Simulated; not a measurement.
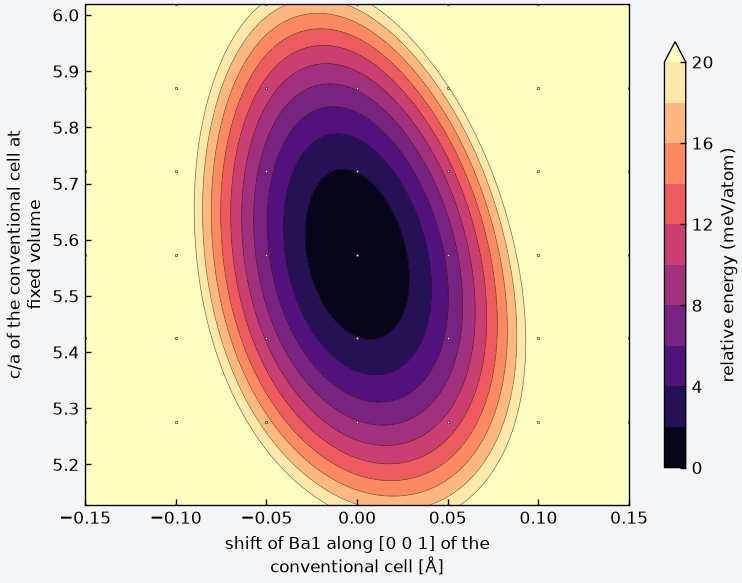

Ba₂NCl (R-3m, No. 166; 4 atoms in the cell). 
- The energy is mapped over a free internal coordinate and the cell.
- Coordinates scanned: (1) shift of Ba1 along [0 0 1] of the conventional cell, Cartesian (0 0 1), its symmetry partners moved as symmetry demands (measured in the relaxed cell); (2) c/a of the conventional cell at fixed volume.
- Nothing is relaxed (all other coordinates fixed).
- The scan uses a 7 × 7 grid.
- Points are written as (first, second).
- Energies are in meV/atom, from the lowest grid point.
- Level of theory: DFT PBE, scalar-relativistic, plane waves, PAW. Settings: cutoff 520 eV, k-mesh 9×9×9, gaussian smearing 0.05 eV, no spin polarisation.

Drawn: filled contours, dots at the grid points, one colour for all values above the top of the scale. Between grid points the surface is interpolated.

Question: Where is the minimum, and how stiff is the well along each coordinate?

Answer: The interpolated minimum is at the first coordinate ≈ 0.000 Å, the second coordinate ≈ 5.573. The curvatures there are about 21 eV/Å² and 0.74 eV, with a cross term of about 1 eV/Å (per cell of 4 atoms). Round the minimum the valley is somewhat tilted: raising the first coordinate shifts the best value of the second coordinate downwards (coupling k₁₂/√(k₁₁k₂₂) about 0.3).

Time and hardware: the run behind this (4 atoms in its input) took 12 min on one thread of Arm Neoverse V2. Command: `dft run input.yaml --threads 1 --pin off --max-ram 2048MiB --backend cpu --events-out ev --progress --plain --runs-dir out`. The host was shared, and the program was a development build.
